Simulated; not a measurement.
## Single-point calculation, with input and output: Mg12HBrO12 (part 1 of 2)

System: Mg12HBrO12 (slab, 26 atoms in the cell).
Method: DFT PBE+D3(BJ), scalar-relativistic, plane waves, PAW, no spin polarisation.

The structure derives from an entry of the Crystallography Open Database. It belongs to a series of runs on one base structure; here: the whole at its places in the relaxed adsorbed structure.

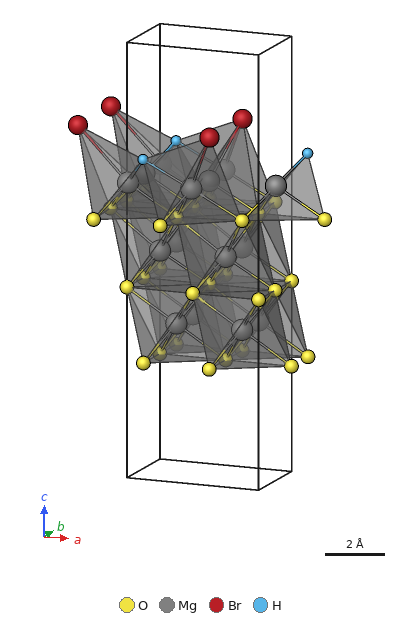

The input geometry (polyhedral view of the cell of the calculation, with the vacuum cut short, seen slightly off an axis; polyhedra are completed across the faces of the cell).

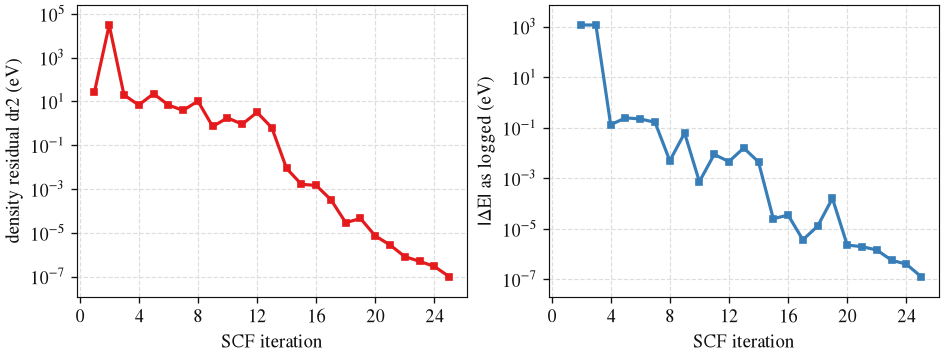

Convergence of the self-consistent field: density residual dr2 and size of the energy change against the SCF iteration. The residual falls unevenly and jumps up by a factor of two or more 5 times on the way down.

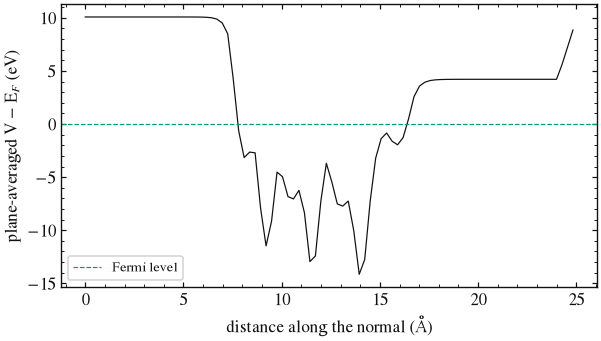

Plane average of the electrostatic potential energy of an electron across the cell, from the Fermi level. The vacuum level lies 4.21 eV above the Fermi level on the upper side and 10.08 eV on the lower.

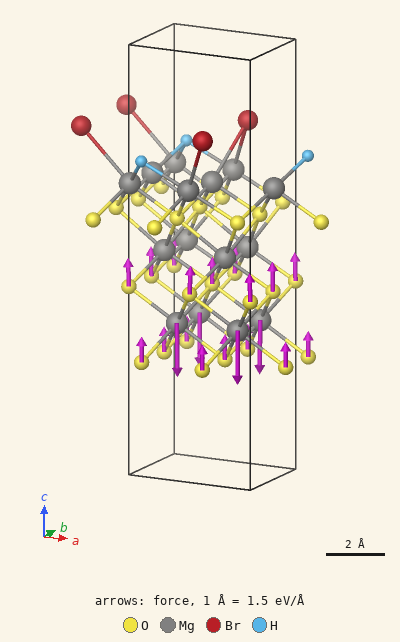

Forces on the atoms as pink arrows (ball-and-stick view of the cell of the calculation, with the vacuum cut short, seen slightly off an axis; bonded neighbours outside the cell are drawn too); the smallest are left out. The largest act on Mg5, Mg6, Mg7, Mg8 (2.83 eV/Å); O11 (1.57 eV/Å); O10, O12 (1.50 eV/Å); O9 (1.42 eV/Å), among others. Atoms are counted from 1 in the order of the input and aren't labelled in the picture. The geometry is not a stationary point of this energy.

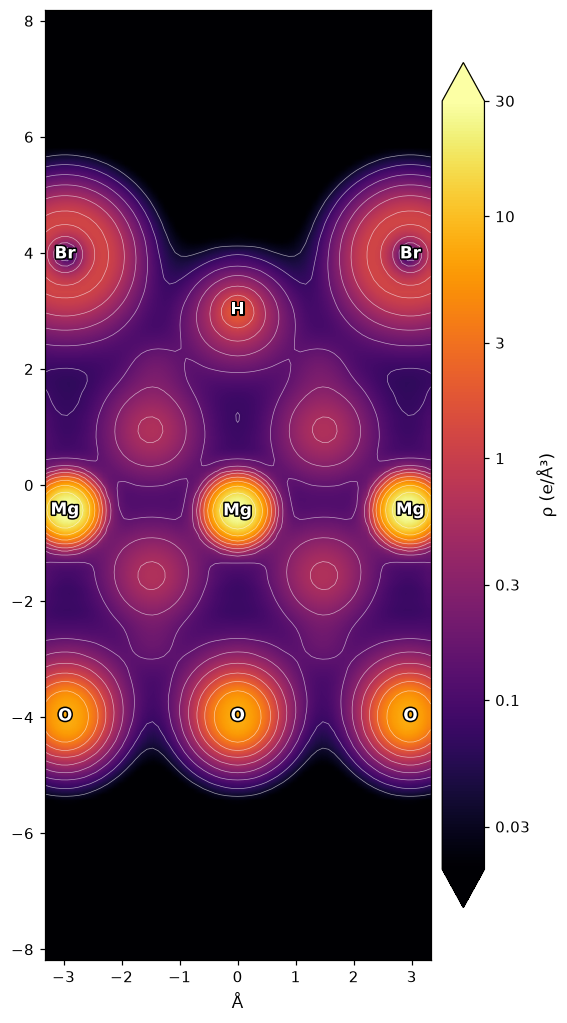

Valence pseudo-density on the (010) plane of the calculation cell, a cut from vacuum to vacuum. The section cuts through O, Mg, Br and H sites. The density dies away to nearly zero in the vacuum. The plotted fields are those of the smooth pseudo-waves, so they aren't physical inside the PAW spheres.

These pictures come from the run below.

### Input file
```yaml
crystal:
  lattice:
    - [5.9506164706, 0.0, 0.0]
    - [-2.9753082353, 5.1533850317, 0.0]
    - [0.0, 0.0, 25.1042225033]
  atoms:
    - { symbol: O, position: [0.1666666667, 0.3333333333, 0.3186714904] }
    - { symbol: O, position: [0.1666666667, 0.8333333333, 0.3186714904] }
    - { symbol: O, position: [0.6666666667, 0.3333333333, 0.3186714904] }
    - { symbol: O, position: [0.6666666667, 0.8333333333, 0.3186714904] }
    - { symbol: Mg, position: [0.3333333333, 0.1666666667, 0.3670563587] }
    - { symbol: Mg, position: [0.3333333333, 0.6666666667, 0.3670563587] }
    - { symbol: Mg, position: [0.8333333333, 0.1666666667, 0.3670563587] }
    - { symbol: Mg, position: [0.8333333333, 0.6666666667, 0.3670563587] }
    - { symbol: O, position: [0.5, 0.5, 0.415441227] }
    - { symbol: O, position: [0.5, 0.0, 0.415441227] }
    - { symbol: O, position: [0.0, 0.5, 0.415441227] }
    - { symbol: O, position: [0.0, 0.0, 0.415441227] }
    - { symbol: Mg, position: [0.6664902703, 0.3335124919, 0.4598778384] }
    - { symbol: Mg, position: [0.6665513448, 0.8330680309, 0.4600597042] }
    - { symbol: Mg, position: [0.1670102883, 0.3334819949, 0.4598726351] }
    - { symbol: Mg, position: [0.1668109817, 0.833644267, 0.4594848711] }
    - { symbol: O, position: [0.8301184036, 0.66603692, 0.5138581688] }
    - { symbol: O, position: [0.832836688, 0.1655980481, 0.5165949974] }
    - { symbol: O, position: [0.3359226723, 0.6659421105, 0.5138465598] }
    - { symbol: O, position: [0.3342315602, 0.1684490524, 0.5124763958] }
    - { symbol: Mg, position: [0.0044099214, 0.5087981266, 0.5583995912] }
    - { symbol: Mg, position: [0.0084254451, -0.0023453943, 0.5588702537] }
    - { symbol: Mg, position: [0.4989748658, 0.4979212311, 0.5566566166] }
    - { symbol: Mg, position: [0.4892315749, -0.0024197432, 0.5588696355] }
    - { symbol: Br, position: [-0.3316013583, 0.8364733513, 0.6359217187] }
    - { symbol: H, position: [0.1649507042, 0.8299048561, 0.5974191979] }
basis:
  ecutwfc: 420
kpoints:
  mp_grid: { grid: [3, 3, 1] }
hamiltonian:
  xc: pbe
  dispersion: d3bj
scf:
  occupations: { method: gaussian, width: 0.05 }
output:
  forces: true
  eigenvalues: true
  write_density: true
  volumetric_format: npy
efield:
  axis: 3
  dipole_correction: true
  ramp_width: 0.04
```

Launch command:
```bash
dft run input.yaml --threads 4 --pin off --max-ram 12288MiB --backend cpu --events-out ev --progress --plain --runs-dir out
```

### Output
```
Engine: dft, aarch64-unknown-linux-gnu
Pseudopotentials: kind: paw
Pseudopotential: O, paw, valence charge 6, recommended cutoff 420 eV (normal), O.paw
Pseudopotential: Mg, paw, valence charge 10, recommended cutoff 420 eV (normal), Mg.paw
Pseudopotential: Br, paw, valence charge 7, recommended cutoff 420 eV (normal), Br.paw
Pseudopotential: H, paw, valence charge 1, recommended cutoff 420 eV (normal), H.paw
Functional definition: PBE
  parameter kappa = 0.804
  parameter beta = 0.06672455060314922
  exchange = pbe_x(kappa = kappa, mu = beta*pi^2/3)
  correlation = pbe_c(beta = beta)
Crystal: 26 atoms, lattice volume = 769.842 Å³
Basis set: ecut = 420 eV, 15035 PW (Γ), exchange–correlation on 80×80×360 points (8 copies of the dense FFT grid, shifted against one another)
Bands: 126, of which v1, the nominal top of the filled ones, is band 100 counted from 1 (99 counted from 0)
Symmetry: 1 space group operations
Space group: P1 (ITA 1), of the structure as read, at distance tolerance 9.2e-5 Å
k-points: 5 of 9 (time reversal used)
Non-local potential: O, projectors of the file, l = 0: 2, l = 1: 2, l = 2: 1
Non-local potential: Mg, projectors of the file, l = 0: 3, l = 1: 2, l = 2: 1
Non-local potential: Br, projectors of the file, l = 0: 2, l = 1: 2, l = 2: 2
Non-local potential: H, projectors of the file, l = 0: 2, l = 1: 1
PAW form: soft (Blöchl's): semilocal exchange-correlation on the pseudo side does not see the compensation charge
PAW one-centre angular grid: O, 110 points (default); XC on 64 Gauss nodes
PAW one-centre angular grid: Mg, 110 points (default); XC on 64 Gauss nodes
PAW one-centre angular grid: Br, 110 points (default); XC on 64 Gauss nodes
PAW one-centre angular grid: H, 110 points (default); XC on 64 Gauss nodes
Initial density: superposition of atomic densities (neutral atoms: chi_scale 0, normalization atom), corrected by the library's trained network
Initial wavefunctions: pseudopotential atomic-orbital guess
Functional: x = pbe(κ = 0.804, μ = 0.2195149727645171), c = pbe(β = 0.06672455060314922)
```

Run time: the PBE+D3(BJ) single point behind this (26 atoms in its input) took 47 s (wall time) on 4 threads of Arm Neoverse V1, with a peak memory of 1.9 GiB. The host was shared, and the program was a development build.
